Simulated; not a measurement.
A series of calculations on Ge

## 1. Relaxation

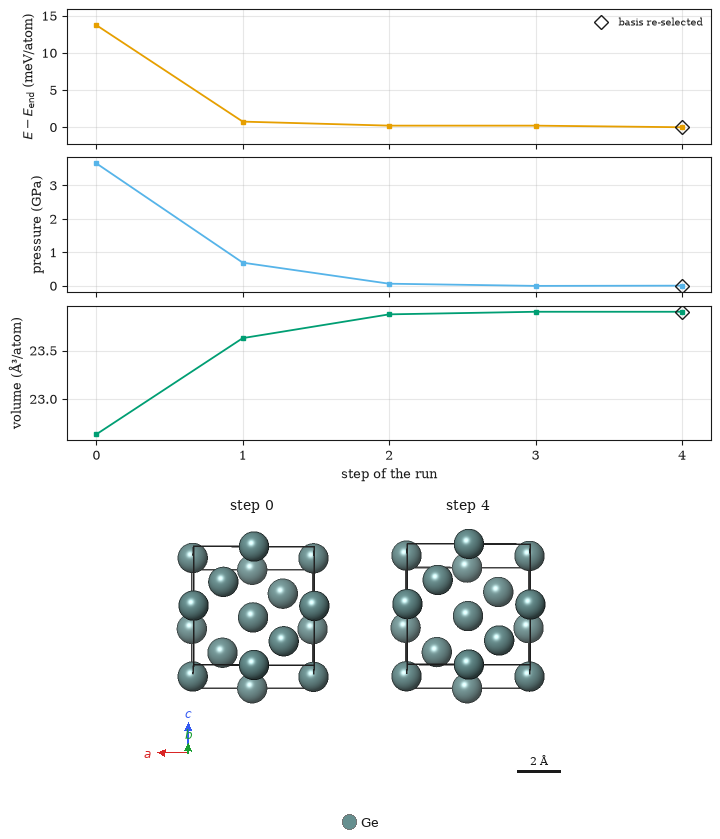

First and last geometry of a relaxation of crystalline Ge (set up in Fd-3m), with the history of the run. Style: spheres-only. Shown: the conventional cell (4 times the calculation's cell), from a free direction. Lengths and directions refer to the drawn axes.

All numbers below come from DFT PBE, scalar-relativistic, plane waves, PAW.

Input
```yaml
crystal:
  lattice:
    - [0.0, 2.82877, 2.82877]
    - [2.82877, 0.0, 2.82877]
    - [2.82877, 2.82877, 0.0]
  atoms:
    - { symbol: Ge, position: [0.5, 0.5, 0.5] }
    - { symbol: Ge, position: [0.75, 0.75, 0.75] }
basis:
  ecutwfc: 420
kpoints:
  mp_grid: { grid: [14, 14, 14] }
hamiltonian:
  xc: pbe
scf:
  occupations: { method: gaussian, width: 0.1 }
output:
  forces: true
  stress: true
  eigenvalues: true
relax:
  adjacent_minimum: "off"
  f_tol: 0.005
  max_steps: 80
  cell: { stress_tol: 0.05 }
```

Run as
```bash
dft run input.yaml --threads 1 --pin off --max-ram 2560MiB --backend cpu --events-out ev --progress --plain --runs-dir out
```

### Did the run converge, and what did it change?

It converged. The energy falls by 13.8 meV per atom in 3 accepted moves (4 points after the start). All forces vanish by symmetry, so only the cell relaxes. The pressure goes from 3.66 to 0.01 GPa. The SCF was repeated once at an unchanged geometry on a basis and grid sized afresh for the cell, which shifted the energy by 0.2 meV per atom at most. The atoms keep their places relative to the cell (all moves are under 0.005 Å). The volume changes by +5.6 %, with a = b = c 5.658 → 5.761 Å (+1.8 %). Among the contacts that change: Ge1–Ge2 2.450 → 2.495 Å. The space group stays Fd-3m (No. 227).

| step | E − E(0), meV/atom | pressure, GPa | volume, Å³/atom | note |
| --- | --- | --- | --- | --- |
| 0 | 0.00 | 3.66 | 22.636 |  |
| 1 | -13.00 | 0.69 | 23.629 |  |
| 2 | -13.54 | 0.07 | 23.874 |  |
| 3 | -13.54 | 0.00 | 23.901 |  |
| 4 | -13.75 | 0.01 | 23.901 | same geometry, new basis |

## 2. Relaxation

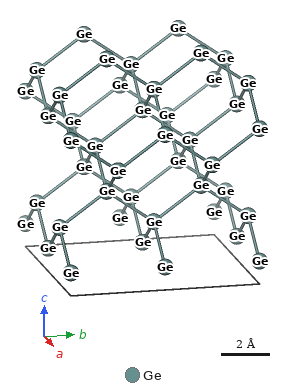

This is the input geometry for a relaxation of a slab of composition Ge (cut from the Fd-3m phase). The picture is a ball-and-stick view of the 2 × 2 repeat of the cell, outlined in the plane, without the vacuum, seen slightly off an axis.

Case: (1 0 0) slab, atoms relaxed. The slab is the (1 0 0) face of Ge.

These are results of DFT PBE, scalar-relativistic, plane waves, PAW, not measurements.

Input
```yaml
crystal:
  lattice:
    - [4.0736913405, 0.0, 0.0]
    - [0.0, 4.0736913405, 0.0]
    - [0.0, 0.0, 23.6416043141]
  atoms:
    - { symbol: Ge, position: [0.0, 0.0, 0.3172373541] }
    - { symbol: Ge, position: [0.5, 0.0, 0.3781582361] }
    - { symbol: Ge, position: [0.5, 0.5, 0.439079118] }
    - { symbol: Ge, position: [0.0, 0.5, 0.5] }
    - { symbol: Ge, position: [0.0, 0.0, 0.560920882] }
    - { symbol: Ge, position: [0.5, 0.0, 0.6218417639] }
    - { symbol: Ge, position: [0.5, 0.5, 0.6827626459] }
basis:
  ecutwfc: 420
kpoints:
  mp_grid: { grid: [9, 9, 1] }
hamiltonian:
  xc: pbe
scf:
  occupations: { method: gaussian, width: 0.1 }
output:
  forces: true
  eigenvalues: true
  write_density: true
  write_potential: true
  elf: true
  volumetric_format: npy
relax:
  adjacent_minimum: "off"
  f_tol: 0.02
  max_steps: 60
efield:
  axis: 3
  dipole_correction: true
  ramp_width: 0.04
```

Command:
```bash
dft run input.yaml --threads 1 --pin off --max-ram 2560MiB --backend cpu --events-out ev --progress --plain --runs-dir out
```

**What does the optimiser find from here?**

Over 2 geometry steps the energy falls by 4.8 meV per cell of the calculation. Largest force component: 0.16 eV/Å at the start, 0.0033 eV/Å at the end. The largest moves relative to the structure's centre, 0.034 Å, are those of Ge1 and Ge7. Ge1 goes along the normal (−c). The cell stays as it was. Some distances before and after: Ge1–Ge2 2.495 → 2.510 Å, Ge2–Ge3 2.495 → 2.500 Å.

## 3. A change

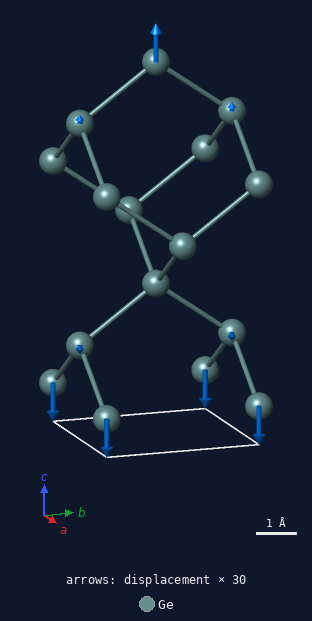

A (1 0 0) slab of Ge as cut from the relaxed bulk. The blue arrows show how the atoms are displaced, magnified 30 times. The picture is a ball-and-stick view of the cell of the calculation, outlined in the plane, without the vacuum, seen slightly off an axis.

Theory: DFT PBE, scalar-relativistic, plane waves, PAW. (plane-wave cutoff 420 eV; occupations gaussian; smearing width 0.1 eV; no spin polarisation) The k-mesh is chosen for each cell (9×9×12, 9×9×1).

> What was done to the structure, and with what result?

The atoms of the slab are relaxed at the bulk's in-plane cell. The surface energy (mean of the two faces) falls from 1.41 to 1.40 J/m². The top spacing, between the Ge and Ge planes, goes from 1.44 to 1.47 Å (+1.8 %), the bottom one (Ge to Ge) from 1.44 to 1.47 Å (+1.8 %). The cell doesn't change. The largest moves relative to the structure's centre, 0.034 Å, are those of Ge atoms. Among the bonded contacts that change: Ge–Ge 2.495 → 2.493 to 2.510 Å.

Wall times, where recorded: PBE single point (2 runs, 2 to 7 atoms), 13 s to 1.8 min each; PBE relaxation (7 atoms), 4.6 min. They ran on one thread of Arm Neoverse V1 or Intel Xeon at 2.5 GHz (Skylake/Cascade Lake). The times give a sense of scale, and aren't a controlled comparison. The hosts were shared, so the times are rough. The program was a development build.
